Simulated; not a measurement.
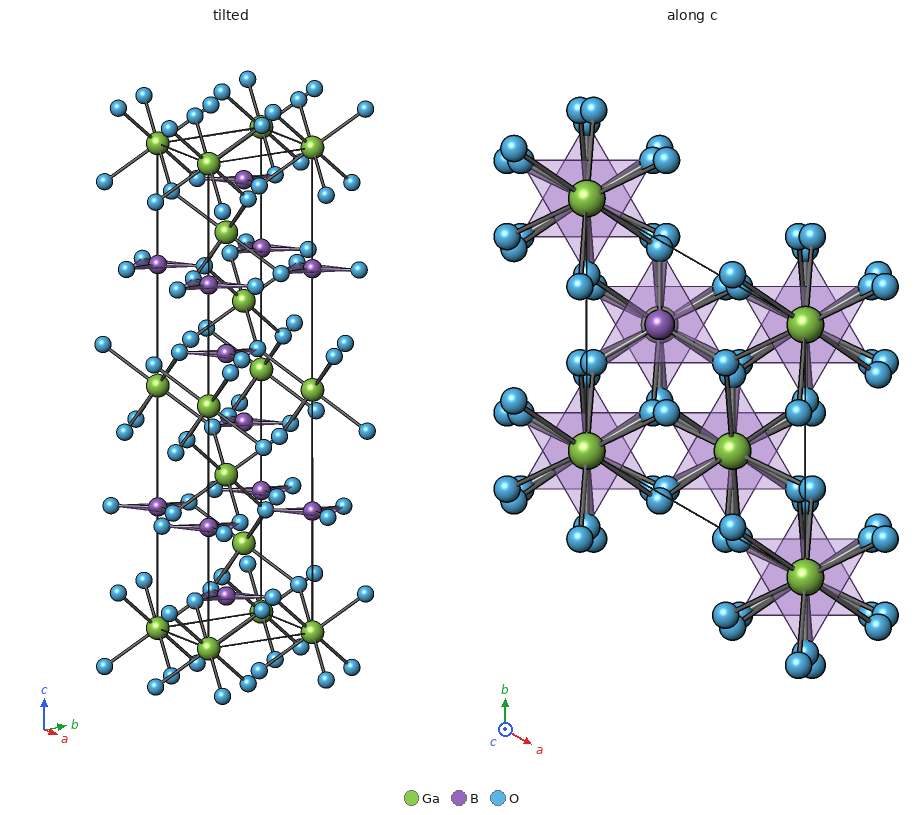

An orthographic polyhedral view of the structure, slightly off an axis and along the c axis. The lines enclose the conventional unit cell; boundary atoms appear with their images. Some neighbours outside the box are added. Cell: a = 4.61 Å, b = 4.61 Å, c = 14.32 Å, α = 90.00°, β = 90.00°, γ = 120.00°.

The model is a measured structure from the Crystallography Open Database, scaled to 103.0 % of the listed volume; its atoms and cell weren't optimised. A calculation with the program used it as input.

Question: What is this?

Answer: The compound is GaBO$_{3}$. It belongs to space group R-3c (No. 167) and has a rhombohedral (trigonal R) lattice. Cell content 6 Ga, 6 B, 18 O; Z = 6. The polyhedra are BO3 triangles; they share no atoms with one another. The neighbours of Ga are six O in an octahedral arrangement at about 2.0 Å. About every B there are three O in a trigonal planar arrangement at about 1.4 Å. About every O there are two Ga and one B in a distorted trigonal planar arrangement (about 2.0 Å to Ga, 1.4 Å to B). The bonds build a three-dimensional framework.

Setup: unnamed code, DFT, PAW plane waves, PBE; plane-wave cutoff 420 eV, k-points about 0.23 Å⁻¹ apart, Fermi-Dirac smearing of 0.1 eV, no spin polarisation.

Question: Does it come out as a metal, or with a gap?

Answer: An insulator at this level, with a gap of 3.99 eV on the k-mesh.

Question: Give the Bader charge of each element.

Answer: Ga +1.98 e; B +2.35 e; O -1.44 e.

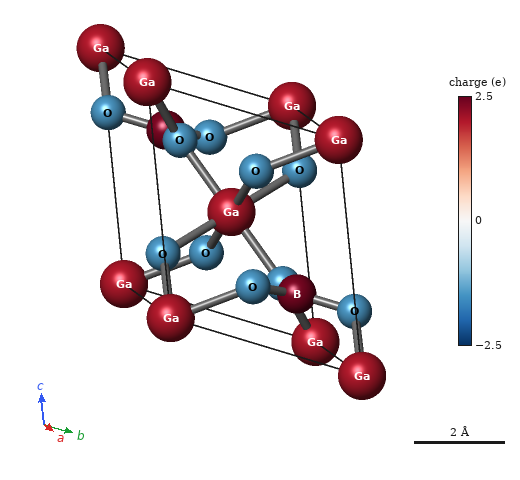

The atoms coloured by those charges. The run's cell of 10 atoms is drawn, so axes and origin can differ from the first picture.

Question: Has the structure come to rest?

Answer: No. The largest force is 0.47 eV/Å, on O. The pressure is 1.4 GPa, so the cell would expand. The stress isn't hydrostatic: its largest component is 3.2 GPa in size.

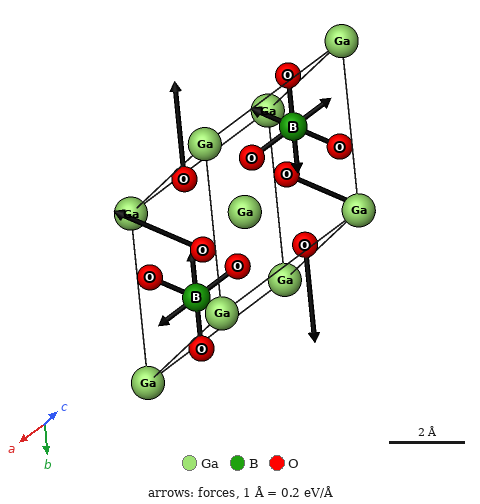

The forces as arrows. The run's cell of 10 atoms is drawn, so axes and origin can differ from the first picture.

Cost: the run behind this (10 atoms in its input) took 88 s of wall time on one thread (processor not recorded). The program was a development build.
